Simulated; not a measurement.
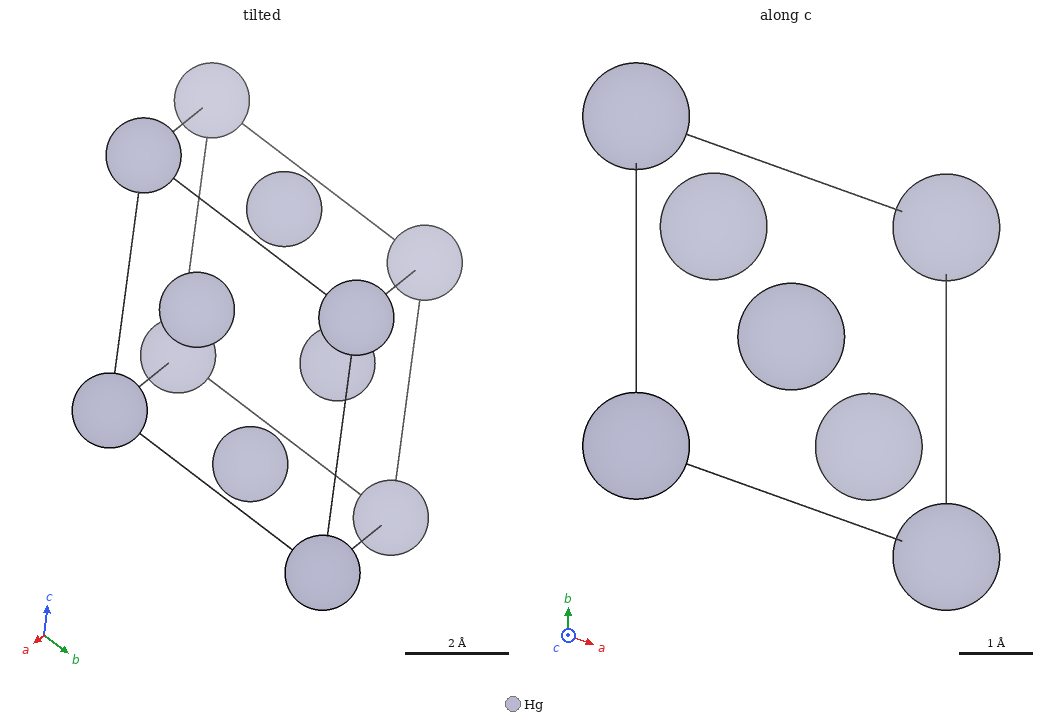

Spheres-only drawing of the structure, looking slightly off an axis and along the c axis. The box is the unit cell; atoms on or close to its faces, edges and corners are drawn wherever they repeat.

Hg, a = 5.237 Å, b = 5.237 Å, c = 5.237 Å, α = 119.70°, β = 119.70°, γ = 90.52°. Strictly the space group is I4/mmm (No. 139, within 0.01 Å). It is a distorted form of a body-centred cubic structure, space group Im-3m (No. 229) within 0.25 Å: body-centred cubic (W type). The structure comes from a structure listed in the Materials Project. Earlier steps of the study may have refined or changed the cell and positions. The program was used for an electronic-structure calculation on it.

This one geometry was computed with an electronic-structure code (DFT, plane waves, PAW) at four levels of theory: LDA, PBE+D3(BJ) with spin-orbit coupling, PBE+D3(BJ) and r2SCAN.

Which level gives the highest pressure at this volume, and what does that say about its equilibrium volume?

Highest: r2SCAN (1.3 GPa), which points to the largest equilibrium volume. Lowest, with the smallest volume: LDA (-3.8 GPa). Levels within 0.5 GPa of each other can't be told apart.

How does the band gap change with the level of theory?

All levels give a metal.

Collect the results in a table.

| level | cutoff (eV) | k-mesh of the run's cell | gap (eV) | pressure (GPa) |
| --- | --- | --- | --- | --- |
| LDA | 420 | 12×12×12 | metal | -3.8 |
| PBE+D3(BJ) with spin-orbit coupling | 420 | 12×12×12 | metal | -1.1 |
| PBE+D3(BJ) | 420 | 12×12×12 | metal | 0.0 |
| r2SCAN | 500 | 12×12×12 | metal | 1.3 |

Gaps are taken on the k-mesh, the band path or extra points of each run.

Wall time of the runs with 4 atoms in the input: PBE+D3(BJ) single point, 1.7 min; LDA single point, 1.7 min; r2SCAN single point, 3 min; PBE+D3(BJ) single point with spin-orbit coupling, 4.7 min. They ran on one thread of Intel Xeon Platinum 8559C (Emerald Rapids). Launch command: `dft run input.yaml --threads 1 --pin off --max-ram 2560MiB --backend cpu --events-out ev --progress --plain --runs-dir out`. The times give a sense of scale, and aren't a controlled comparison. The hosts were shared, so the times are rough. The program was a development build.
